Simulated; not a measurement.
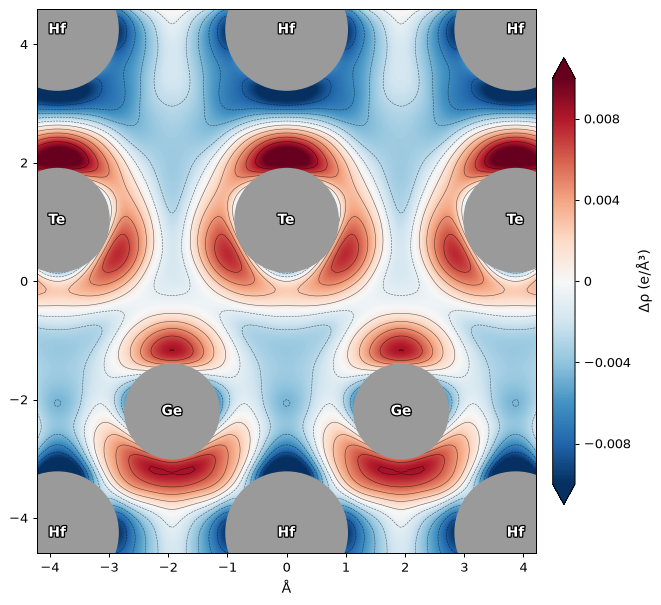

HfGeTe: difference of two self-consistent densities at the same geometry, ρ(r2SCAN) − ρ(PBE), on the (010) plane of the conventional cell. Grey discs cover the cores, where the PAW densities can't be compared. Cores are masked to 1.0 Å (Hf), 0.8 Å (Ge) and 0.9 Å (Te).

Space group P4/nmm; not relaxed (largest force 0.7 eV/Å). Spin-orbit coupling, left out here, splits and shifts the levels of such heavy elements, by tenths of an eV up to several eV.

Both runs: unnamed code, scalar-relativistic, plane waves and PAW, same cutoff, k-points and PAW files (made with PBE).

```
CELL_PARAMETERS angstrom
3.87000 0.00000 0.00000
0.00000 3.87000 0.00000
0.00000 0.00000 8.50000
ATOMIC_POSITIONS crystal
Hf 0.00000 0.50000 0.24100
Hf 0.50000 0.00000 0.75900
Ge 0.00000 0.00000 0.00000
Ge 0.50000 0.50000 0.00000
Te 0.00000 0.50000 0.62000
Te 0.50000 0.00000 0.38000
```

How does the change of level move the electrons?

Answer. Against PBE, and outside the masked cores, the largest gain, 0.012 e/Å³, lies 1.0 Å from a tellurium nucleus, and the largest loss lies at the edge of the masked core of Hf.
Bader charges are Hf +1.50, Ge −0.64 and Te −0.86 e with PBE and Hf +1.64, Ge −0.70 and Te −0.94 e with r2SCAN.
At this volume the pressure is 2 GPa with PBE and 1 GPa with r2SCAN.

Run times: 48 s (r2SCAN) and 41 s (base cell), on 2 threads of Arm Neoverse V1, on a shared host.
